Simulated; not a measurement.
# Run report: NaFeAs, geometry relaxation (part 1 of 3)

- system: NaFeAs (P4/nmm, 6 atoms in the cell)
- method: DFT LDA, scalar-relativistic, plane waves, PAW, spin-polarised

The structure derives from a Materials Project entry. Figures and captions count atoms from 1; the log counts them from 0 in places.

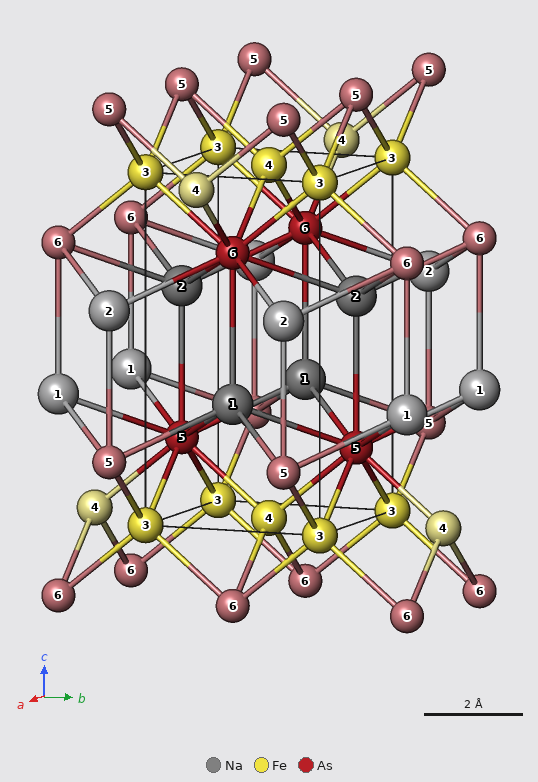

The structure as given in the input (ball-and-stick view of the cell of the calculation, seen slightly off an axis; neighbours outside the cell are drawn fainter; atoms are numbered from 1 in the order of the input).

**Input**
```yaml
crystal:
  lattice:
    - [3.87676772, 0.0, 0.0]
    - [0.0, 3.87676772, 0.0]
    - [0.0, 0.0, 7.32216623]
  atoms:
    - { symbol: Na, position: [0.0, 0.5, 0.3571843] }
    - { symbol: Na, position: [0.5, 0.0, 0.6428157] }
    - { symbol: Fe, position: [0.0, 0.0, 0.0], spin: 2.32 }
    - { symbol: Fe, position: [0.5, 0.5, 0.0], spin: 2.32 }
    - { symbol: As, position: [0.5, 0.0, 0.21371917] }
    - { symbol: As, position: [0.0, 0.5, 0.78628083] }
basis:
  ecutwfc: 420
kpoints:
  mp_grid: { grid: [6, 6, 4] }
hamiltonian:
  xc: lda
scf:
  occupations: { method: gaussian, width: 0.1 }
output:
  forces: true
  stress: true
  eigenvalues: true
  populations: true
magnetization:
  spin_polarized: true
relax:
  adjacent_minimum: "off"
  f_tol: 0.05
  max_steps: 80
  cell: { stress_tol: 0.5 }
```

Launch command:
```bash
dft run input.yaml --threads 2 --pin off --max-ram 5120MiB --backend cpu --events-out ev --progress --plain --runs-dir out
```

**Output**
```
Engine: dft, x86_64-unknown-linux-gnu
Pseudopotentials: kind: paw
Pseudopotential: Na, paw, valence charge 9, recommended cutoff 420 eV (normal), Na.paw
Pseudopotential: Fe, paw, valence charge 16, recommended cutoff 420 eV (normal), Fe.paw
Pseudopotential: As, paw, valence charge 15, recommended cutoff 420 eV (normal), As.paw
Functional definition: SPW92
  exchange = slater_x
  correlation = pw_c
Crystal: 6 atoms, lattice volume = 110.047 Å³
Basis set: ecut = 420 eV, 2153 PW (Γ)
Bands: 51, of which v1, the nominal top of the filled ones, is band 40 counted from 1 (39 counted from 0)
Symmetry: 16 space group operations
Space group: P4/nmm (ITA 129), of the structure as read, at distance tolerance 4.8e-5 Å
Magnetic group: BNS 129.411 (UNI 1071), of the structure as read, at distance tolerance 4.8e-5 Å
k-points: 30 of 144
Non-local potential: Na, projectors of the file, l = 0: 3, l = 1: 2, l = 2: 1
Non-local potential: Fe, projectors of the file, l = 0: 3, l = 1: 2, l = 2: 3, l = 3: 1
Non-local potential: As, projectors of the file, l = 0: 2, l = 1: 2, l = 2: 3, l = 3: 1
PAW form: soft (Blöchl's): semilocal exchange-correlation on the pseudo side does not see the compensation charge
PAW frozen core: Na, regenerated for the run's functional, and the local potential with it (the file was generated under x = pbe(κ = 0.804, μ = 0.2195149727645171), c = pbe(β = 0.06672455060314922))
PAW frozen core: Fe, regenerated for the run's functional, and the local potential with it (the file was generated under x = pbe(κ = 0.804, μ = 0.2195149727645171), c = pbe(β = 0.06672455060314922))
PAW frozen core: As, regenerated for the run's functional, and the local potential with it (the file was generated under x = pbe(κ = 0.804, μ = 0.2195149727645171), c = pbe(β = 0.06672455060314922))
PAW one-centre angular grid: Na, 110 points (default); XC on 64 Gauss nodes
PAW one-centre angular grid: Fe, 590 points (default); XC on 64 Gauss nodes
PAW one-centre angular grid: As, 590 points (default); XC on 64 Gauss nodes
Initial density: superposition of atomic densities (chi_scale 0.1, normalization cell, long waves kept (reshape's long-wave potential 0.17 eV rms))
Starting moments: Σ|m| = 4.64 μB on 2 of 6 sites
Initial wavefunctions: pseudopotential atomic-orbital guess
Functional: x = slater, c = lda
iter 1 solved again at ethr=3.02e-3 eV; its pass at ethr=3.10e-3 eV (dr2=2.42e0 eV) is discarded
SCF iter   1: F=—  HF=-21320.584524 eV  |F-HF|=—  |Δ(HF+E_count)|=         —  Δρ=2.66e-2 (↑2.51e-2 ↓2.66e-2)  dr2=2.43e0  dr2_m=1.85e-1  M=4.491 μB ∫|m|=4.797 μB  β_m=0.30  ethr=3.02e-3  ⟨swp⟩=1.2  Hψ=13514  notcnv=0
Mixer restart at iter 1: flushing history
preconditioner: auto → Kerker (q_TF=auto, 2.587 Å⁻¹)  [metal: Δε(μ)=0.025 eV  Ē_g=7.137 eV  σ=0.100 eV  W_gap=0.14  n_scr=38 (ndim 8)  ℏωp=18.7 eV  f_vac=0.010  D(μ)=4.74/eV (n_scr^D=38)]
spin=Collinear: Kerker preconditioning applied to the charge; magnetization (m = ρ↑ − ρ↓) channel mixes plain (no charge-response kernel on spin).
SCF iter   2: F=—  HF=-21321.028479 eV  |F-HF|=—  |Δ(HF+E_count)|=   4.44e-1  Δρ=1.92e-2 (↑1.83e-2 ↓1.92e-2)  dr2=1.55e0  dr2_m=8.50e-2  M=4.468 μB ∫|m|=4.785 μB  β_m=0.65  ethr=3.02e-3  ⟨swp⟩=2.0  Hψ=3736  notcnv=0  defer=1
SCF iter   3: F=—  HF=-21321.749369 eV  |F-HF|=—  |Δ(HF+E_count)|=   7.21e-1  Δρ=6.03e-3 (↑5.47e-3 ↓6.03e-3)  dr2=3.17e-1  dr2_m=5.78e-3  M=4.353 μB ∫|m|=4.708 μB  β_m=0.72  ethr=1.93e-3  ⟨swp⟩=3.0  Hψ=4990  notcnv=0  defer=244
SCF iter   4: F=—  HF=-21321.668085 eV  |F-HF|=—  |Δ(HF+E_count)|=   8.13e-2  Δρ=2.96e-3 (↑2.96e-3 ↓2.31e-3)  dr2=7.02e-2  dr2_m=3.54e-3  M=4.307 μB ∫|m|=4.663 μB  β_m=0.77  ethr=3.96e-4  ⟨swp⟩=2.0  Hψ=5280  notcnv=0  defer=259
SCF iter   5: F=—  HF=-21321.675086 eV  |F-HF|=—  |Δ(HF+E_count)|=         —  Δρ=4.72e-3 (↑4.72e-3 ↓2.00e-3)  dr2=1.72e-2  dr2_m=1.00e-2  M=4.189 μB ∫|m|=4.548 μB  β_m=0.77  ethr=8.77e-5  ⟨swp⟩=2.0  Hψ=5403  notcnv=0  defer=253
Mixer restart at iter 5: flushing history
SCF iter   6: F=—  HF=-21321.676019 eV  |F-HF|=—  |Δ(HF+E_count)|=   9.34e-4  Δρ=1.28e-3 (↑1.28e-3 ↓6.45e-4)  dr2=6.93e-3  dr2_m=1.70e-4  M=4.229 μB ∫|m|=4.584 μB  β_m=0.72  ethr=2.14e-5  ⟨swp⟩=2.5  Hψ=5516  notcnv=0  defer=254
SCF iter   7: F=—  HF=-21321.674593 eV  |F-HF|=—  |Δ(HF+E_count)|=   1.43e-3  Δρ=1.18e-3 (↑1.18e-3 ↓6.62e-4)  dr2=4.43e-3  dr2_m=1.00e-4  M=4.217 μB ∫|m|=4.574 μB  β_m=0.66  ethr=8.66e-6  ⟨swp⟩=2.0  Hψ=5580  notcnv=0  defer=250
SCF iter   8: F=—  HF=-21321.674333 eV  |F-HF|=—  |Δ(HF+E_count)|=   2.59e-4  Δρ=6.90e-4 (↑6.90e-4 ↓3.51e-4)  dr2=1.50e-3  dr2_m=2.02e-4  M=4.239 μB ∫|m|=4.594 μB  β_m=0.83  ethr=5.54e-6  ⟨swp⟩=2.0  Hψ=3748  notcnv=0  defer=251
SCF iter   9: F=—  HF=-21321.674379 eV  |F-HF|=—  |Δ(HF+E_count)|=   4.60e-5  Δρ=6.30e-4 (↑6.30e-4 ↓3.14e-4)  dr2=6.41e-4  dr2_m=1.82e-4  M=4.254 μB ∫|m|=4.609 μB  β_m=0.66  ethr=1.88e-6  ⟨swp⟩=2.0  Hψ=3660  notcnv=0  defer=251
SCF iter  10: F=—  HF=-21321.674071 eV  |F-HF|=—  |Δ(HF+E_count)|=   3.08e-4  Δρ=2.86e-4 (↑2.86e-4 ↓2.20e-4)  dr2=5.86e-5  dr2_m=6.04e-5  M=4.266 μB ∫|m|=4.621 μB  β_m=0.74  ethr=8.01e-7  ⟨swp⟩=2.0  Hψ=4806  notcnv=0  defer=251
SCF iter  11: F=—  HF=-21321.674048 eV  |F-HF|=—  |Δ(HF+E_count)|=   2.29e-5  Δρ=1.14e-4 (↑1.14e-4 ↓5.77e-5)  dr2=2.32e-5  dr2_m=1.06e-6  M=4.270 μB ∫|m|=4.626 μB  β_m=0.87  ethr=7.33e-8  ⟨swp⟩=2.1  Hψ=4769  notcnv=0  defer=251
SCF iter  12: F=—  HF=-21321.674052 eV  |F-HF|=—  |Δ(HF+E_count)|=   3.66e-6  Δρ=4.69e-5 (↑1.83e-5 ↓4.69e-5)  dr2=4.38e-6  dr2_m=2.80e-7  M=4.270 μB ∫|m|=4.627 μB  β_m=0.86  ethr=2.90e-8  ⟨swp⟩=2.0  Hψ=3527  notcnv=0  defer=251
SCF iter  13: F=—  HF=-21321.674051 eV  |F-HF|=—  |Δ(HF+E_count)|=   2.46e-7  Δρ=2.67e-5 (↑2.28e-5 ↓2.67e-5)  dr2=1.94e-7  dr2_m=5.96e-7  M=4.271 μB ∫|m|=4.627 μB  β_m=0.83  ethr=5.48e-9  ⟨swp⟩=2.2  Hψ=4043  notcnv=0  defer=251
SCF iter  14: F=—  HF=-21321.674051 eV  |F-HF|=—  |Δ(HF+E_count)|=   7.10e-8  Δρ=7.91e-6 (↑7.91e-6 ↓3.26e-6)  dr2=5.51e-8  dr2_m=2.79e-8  M=4.272 μB ∫|m|=4.628 μB  β_m=0.83  ethr=2.43e-10  ⟨swp⟩=2.0  Hψ=4906  notcnv=0  defer=251
SCF iter  15: F=-21321.674051 eV  HF=-21321.674051 eV  |F-HF|=3.93e-8  |Δ(HF+E_count)|=   2.43e-9  Δρ=2.67e-6 (↑2.67e-6 ↓2.60e-6)  dr2=4.14e-8  dr2_m=7.50e-11  M=4.272 μB ∫|m|=4.628 μB  ethr=6.89e-11  ⟨swp⟩=7.9  Hψ=10916  notcnv=0
SCF 1 converged in 15 iterations: F = -21321.674051 eV  dr2 = 4.14e-8
  greatest PAW one-centre occupation: 1.003 electrons in one spin orbital (limit 2), on the Fe atom at site 3 (counted from 0), in its partial waves of l = 1
relax step   1: F+E_penalty+E_count = -21321.67405135 eV  Δ(F+E_penalty+E_count) = +0.000e0 eV  max|allowed force component| = 1.218e0 eV/Å  Δτ_max = 0.0000 Å  P = -8.643 GPa  Ω = 110.047 Å³  (15 SCF iters, dr2 threshold 1.00e-7 eV, accepted)
Crystal: 6 atoms, lattice volume = 100.807 Å³
Basis set: ecut = 420 eV, 1977 PW (Γ)
Initial density: handed on by an earlier stage of this run
Starting moments: Σ|m| = 4.64 μB on 2 of 6 sites; this step starts from the density that it was given
Initial wavefunctions: those handed on with the density
iter 1 solved again at ethr=1.34e-4 eV; its pass at ethr=3.10e-3 eV (dr2=1.07e-1 eV) is discarded
SCF iter   1: F=—  HF=-21322.360954 eV  |F-HF|=—  |Δ(HF+E_count)|=         —  Δρ=4.57e-2 (↑4.57e-2 ↓3.58e-2)  dr2=1.11e-1  dr2_m=1.51e0  M=2.840 μB ∫|m|=3.194 μB  β_m=0.30  ethr=1.34e-4  ⟨swp⟩=1.3  Hψ=12899  notcnv=0
preconditioner: auto → Kerker (q_TF=auto, 2.625 Å⁻¹)  [metal: Δε(μ)=0.051 eV  Ē_g=7.689 eV  σ=0.100 eV  W_gap=0.26  n_scr=38 (ndim 8)  ℏωp=19.6 eV  f_vac=0.069  D(μ)=4.09/eV (n_scr^D=38)]
spin=Collinear: Kerker preconditioning applied to the charge; magnetization (m = ρ↑ − ρ↓) channel mixes plain (no charge-response kernel on spin).
SCF iter   2: F=—  HF=-21322.272609 eV  |F-HF|=—  |Δ(HF+E_count)|=   8.83e-2  Δρ=3.19e-2 (↑3.19e-2 ↓3.14e-2)  dr2=7.50e-2  dr2_m=9.11e-1  M=2.739 μB ∫|m|=3.081 μB  β_m=0.65  ethr=1.34e-4  ⟨swp⟩=2.0  Hψ=3854  notcnv=0
SCF iter   3: F=—  HF=-21322.301876 eV  |F-HF|=—  |Δ(HF+E_count)|=   2.93e-2  Δρ=1.68e-2 (↑1.68e-2 ↓3.78e-3)  dr2=1.99e-1  dr2_m=5.52e-2  M=2.387 μB ∫|m|=2.666 μB  β_m=0.57  ethr=9.38e-5  ⟨swp⟩=2.9  Hψ=6615  notcnv=0
SCF iter   4: F=—  HF=-21322.227929 eV  |F-HF|=—  |Δ(HF+E_count)|=   7.39e-2  Δρ=3.17e-3 (↑1.67e-3 ↓3.17e-3)  dr2=6.18e-2  dr2_m=3.00e-3  M=2.271 μB ∫|m|=2.551 μB  β_m=0.72  ethr=9.38e-5  ⟨swp⟩=2.3  Hψ=6378  notcnv=0  defer=272
SCF iter   5: F=—  HF=-21322.217835 eV  |F-HF|=—  |Δ(HF+E_count)|=   1.01e-2  Δρ=5.10e-3 (↑2.81e-3 ↓5.10e-3)  dr2=7.58e-3  dr2_m=1.40e-2  M=2.342 μB ∫|m|=2.604 μB  β_m=0.86  ethr=7.72e-5  ⟨swp⟩=2.0  Hψ=3663  notcnv=0  defer=274
SCF iter   6: F=—  HF=-21322.220752 eV  |F-HF|=—  |Δ(HF+E_count)|=   2.92e-3  Δρ=3.43e-3 (↑1.56e-3 ↓3.43e-3)  dr2=3.98e-3  dr2_m=5.55e-3  M=2.414 μB ∫|m|=2.677 μB  β_m=0.93  ethr=9.47e-6  ⟨swp⟩=1.5  Hψ=3435  notcnv=0  defer=272
SCF iter   7: F=—  HF=-21322.221052 eV  |F-HF|=—  |Δ(HF+E_count)|=   3.00e-4  Δρ=4.74e-4 (↑4.74e-4 ↓2.07e-4)  dr2=5.33e-4  dr2_m=8.10e-5  M=2.452 μB ∫|m|=2.721 μB  β_m=0.79  ethr=4.97e-6  ⟨swp⟩=2.1  Hψ=5140  notcnv=0  defer=274
SCF iter   8: F=—  HF=-21322.220865 eV  |F-HF|=—  |Δ(HF+E_count)|=   1.87e-4  Δρ=3.70e-4 (↑2.02e-4 ↓3.70e-4)  dr2=4.23e-4  dr2_m=8.18e-6  M=2.465 μB ∫|m|=2.735 μB  β_m=0.90  ethr=6.66e-7  ⟨swp⟩=2.0  Hψ=4949  notcnv=0  defer=274
SCF iter   9: F=—  HF=-21322.220842 eV  |F-HF|=—  |Δ(HF+E_count)|=   2.29e-5  Δρ=1.31e-4 (↑3.66e-5 ↓1.31e-4)  dr2=2.09e-5  dr2_m=5.60e-6  M=2.470 μB ∫|m|=2.740 μB  β_m=0.94  ethr=5.28e-7  ⟨swp⟩=1.8  Hψ=3233  notcnv=0  defer=274
SCF iter  10: F=—  HF=-21322.220842 eV  |F-HF|=—  |Δ(HF+E_count)|=   5.37e-7  Δρ=1.06e-5 (↑1.06e-5 ↓1.05e-5)  dr2=6.27e-7  dr2_m=1.61e-8  M=2.471 μB ∫|m|=2.741 μB  β_m=0.97  ethr=2.61e-8  ⟨swp⟩=2.0  Hψ=3537  notcnv=0  defer=274
SCF iter  11: F=—  HF=-21322.220842 eV  |F-HF|=—  |Δ(HF+E_count)|=   8.48e-9  Δρ=1.02e-5 (↑3.51e-6 ↓1.02e-5)  dr2=9.25e-8  dr2_m=3.73e-8  M=2.471 μB ∫|m|=2.741 μB  β_m=0.99  ethr=7.83e-10  ⟨swp⟩=2.0  Hψ=4028  notcnv=0  defer=274
SCF iter  12: F=-21322.220842 eV  HF=-21322.220842 eV  |F-HF|=1.39e-7  |Δ(HF+E_count)|=   1.38e-9  Δρ=8.80e-6 (↑2.01e-6 ↓8.80e-6)  dr2=1.51e-7  dr2_m=1.36e-8  M=2.471 μB ∫|m|=2.741 μB  ethr=1.16e-10  ⟨swp⟩=7.0  Hψ=11353  notcnv=0
SCF 2 converged in 12 iterations: F = -21322.220842 eV  dr2 = 1.51e-7
[... from here on the iterations of each SCF are left out, up to the last one ...]
relax step   2: F+E_penalty+E_count = -21322.22084172 eV  Δ(F+E_penalty+E_count) = -5.468e-1 eV  max|allowed force component| = 1.262e0 eV/Å  Δτ_max = 0.0279 Å  P = -5.294 GPa  Ω = 100.807 Å³  energy of the carried Pulay correction = +2.360e-3 eV  (12 SCF iters, dr2 threshold 6.00e-7 eV, accepted)
Crystal: 6 atoms, lattice volume = 93.054 Å³
Basis set: ecut = 420 eV, 1799 PW (Γ)
preconditioner: auto → Kerker (q_TF=auto, 2.660 Å⁻¹)  [metal: Δε(μ)=0.037 eV  Ē_g=14.509 eV  σ=0.100 eV  W_gap=0.20  n_scr=36 (ndim 8)  ℏωp=24.3 eV  f_vac=0.093  D(μ)=2.27/eV (n_scr^D=16)]
spin=Collinear: Kerker preconditioning applied to the charge; magnetization (m = ρ↑ − ρ↓) channel mixes plain (no charge-response kernel on spin).
SCF 3 converged in 14 iterations: F = -21322.407848 eV  dr2 = 7.64e-9
relax step   3: F+E_penalty+E_count = -21322.40784777 eV  Δ(F+E_penalty+E_count) = -1.870e-1 eV  max|allowed force component| = 1.073e0 eV/Å  Δτ_max = 0.1993 Å  P = +9.179 GPa  Ω = 93.054 Å³  energy of the carried Pulay correction = +4.507e-3 eV  (14 SCF iters, dr2 threshold 6.00e-7 eV, accepted)
Crystal: 6 atoms, lattice volume = 98.072 Å³
Basis set: ecut = 420 eV, 1919 PW (Γ)
preconditioner: auto → Kerker (q_TF=auto, 2.637 Å⁻¹)  [metal: Δε(μ)=0.011 eV  Ē_g=14.087 eV  σ=0.100 eV  W_gap=0.06  n_scr=36 (ndim 8)  ℏωp=23.7 eV  f_vac=0.096  D(μ)=4.30/eV (n_scr^D=38)]
spin=Collinear: Kerker preconditioning applied to the charge; magnetization (m = ρ↑ − ρ↓) channel mixes plain (no charge-response kernel on spin).
WARN: the net moment that the starting moments add up to was not kept: the SCF closed with a net magnetisation of 4.6e-1 μB in size, at most 0.1 of the 4.64 μB that the starting moments add up to as vectors. Its absolute magnetisation is 5.6e-1 μB, where they sum to 4.64 μB in size (2 sites): that figure counts also what cancels out within the cell. The system's net moment may be that small; this SCF shows only that its start led to no larger one. This SCF took its magnetisation from the state that an earlier stage of the run handed on, and the starting moments (crystal.atoms[].spin, magnetization.per_species, magnetization.initial_magnetization, or on a non-collinear deck that types none of these the spinor_matrix: blocks that start its atoms; where the total moment is fixed, keep their sum and leave initial_magnetization as it is) reach it only through that state. Under a hybrid functional, moments that its semilocal warm-up loses can be held through it (magnetization.spin_locking: {lock_spins: true, release_at_the_exchange_loop: true}, refused in a deck that types no crystal.atoms[].spin or magnetization.per_species, and beside md: or magnetic_configurations:, beside output.atomic_orbital_hamiltonian at one k-point under exchange of full range, and beside output.current_voltage). To try another start, change the starting moments or, where the run itself opened from a saved state (the deck's checkpoint.read, a session's seed or a resume), run it without that state.
SCF 4 converged in 10 iterations: F = -21322.635772 eV  dr2 = 1.81e-7
relax step   4: F+E_penalty+E_count = -21322.63577219 eV  Δ(F+E_penalty+E_count) = -2.279e-1 eV  max|allowed force component| = 4.532e-1 eV/Å  Δτ_max = 0.0701 Å  P = -0.738 GPa  Ω = 98.072 Å³  energy of the carried Pulay correction = +3.100e-3 eV  (10 SCF iters, dr2 threshold 6.00e-7 eV, accepted)
Crystal: 6 atoms, lattice volume = 98.489 Å³
Basis set: ecut = 420 eV, 1943 PW (Γ)
preconditioner: auto → Kerker (q_TF=auto, 2.635 Å⁻¹)  [metal: Δε(μ)=0.030 eV  Ē_g=14.110 eV  σ=0.100 eV  W_gap=0.17  n_scr=36 (ndim 8)  ℏωp=23.7 eV  f_vac=0.105  D(μ)=3.06/eV (n_scr^D=20)]
spin=Collinear: Kerker preconditioning applied to the charge; magnetization (m = ρ↑ − ρ↓) channel mixes plain (no charge-response kernel on spin).
the starting moments were not kept: the SCF closed with an absolute magnetisation of 8.7e-6 μB, where they sum to 4.64 μB in size (2 sites). That is at most 0.1 of that sum. Measured as dr2_m measures the in/out step, that magnetisation stands 4.3e-11 eV from none, at or under the dr2_threshold of 6.0e-7 eV: it is no larger than a step whose dr2_m would equal this threshold.
SCF 5 converged in 11 iterations: F = -21322.693116 eV  dr2 = 2.02e-7
relax step   5: F+E_penalty+E_count = -21322.69311552 eV  Δ(F+E_penalty+E_count) = -5.734e-2 eV  max|allowed force component| = 4.665e-2 eV/Å  Δτ_max = 0.0392 Å  P = -0.166 GPa  Ω = 98.489 Å³  energy of the carried Pulay correction = +2.986e-3 eV  (11 SCF iters, dr2 threshold 6.00e-7 eV, accepted)
Crystal: 6 atoms, lattice volume = 98.178 Å³
Basis set: ecut = 420 eV, 1911 PW (Γ)
preconditioner: auto → Kerker (q_TF=auto, 2.192 Å⁻¹)  [metal: Δε(μ)=0.056 eV  Ē_g=14.127 eV  σ=0.100 eV  W_gap=0.30  n_scr=16 (ndim 8)  ℏωp=23.7 eV  f_vac=0.105  D(μ)=2.57/eV (n_scr^D=16)]
spin=Collinear: Kerker preconditioning applied to the charge; magnetization (m = ρ↑ − ρ↓) channel mixes plain (no charge-response kernel on spin).
the starting moments were not kept: the SCF closed with an absolute magnetisation of 4.9e-6 μB, where they sum to 4.64 μB in size (2 sites). That is at most 0.1 of that sum. Measured as dr2_m measures the in/out step, that magnetisation stands 1.4e-11 eV from none, at or under the dr2_threshold of 6.0e-7 eV: it is no larger than a step whose dr2_m would equal this threshold.
SCF 6 converged in 9 iterations: F = -21322.695269 eV  dr2 = 3.03e-8
relax step   6: F+E_penalty+E_count = -21322.69526866 eV  Δ(F+E_penalty+E_count) = -2.153e-3 eV  max|allowed force component| = 1.598e-2 eV/Å  Δτ_max = 0.0035 Å  P = -0.013 GPa  Ω = 98.178 Å³  energy of the carried Pulay correction = +3.070e-3 eV  (9 SCF iters, dr2 threshold 6.00e-7 eV, accepted)
Initial wavefunctions: pseudopotential atomic-orbital guess (no wavefunctions were taken with the density)
iter 1 solved again at ethr=1.52e-7 eV; its pass at ethr=3.10e-3 eV (dr2=1.21e-4 eV) is discarded
```

Cost: the LDA cell relaxation behind this (6 atoms in its input) took 7.4 min of wall time on 2 threads of Intel Xeon at 2.5 GHz (Skylake/Cascade Lake), with a peak memory of 0.6 GiB. The host was shared, and the program was a development build.
